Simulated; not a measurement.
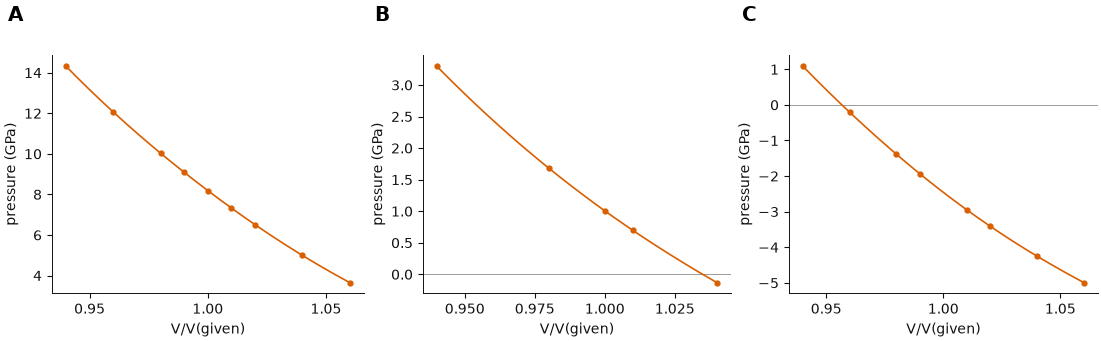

Each panel shows the pressure against V/V(given) for one of these solids: InTe, Pm-3m (No. 221), 23.5 Å³/atom; RbCl, Pm-3m (No. 221), 26.2 Å³/atom; SnSb, Fm-3m (No. 225), 28.8 Å³/atom.

Method: periodic Kohn-Sham DFT of a crystal at fixed atoms, scaled to the stated factor times the given cell; pressure positive in compression, energy less spherical unpolarised free atoms. Level: LDA.

> Which panel belongs to which solid?

A is InTe (pressure from 3.7 GPa to 14.3 GPa); B is RbCl (pressure from −0.130 GPa to 3.298 GPa); C is SnSb (pressure from −4.990 GPa to 1.087 GPa).

For InTe, limits of the calculation: PAW files made with PBE; no spin-orbit coupling on heavy atoms; the volumes run don't bracket the minimum of the energy, so any equilibrium value is extrapolated.

For SnSb, limits of the calculation: no spin-orbit coupling on heavy atoms.

Time and hardware: 22 timed runs behind this (inputs of 2 atoms) took 2.6 to 14 s of wall time each (median 5.7 s), on one thread of Arm Neoverse V2 or Intel Xeon Platinum 8375C (Ice Lake). The hosts were shared with other jobs. The program was a development build.
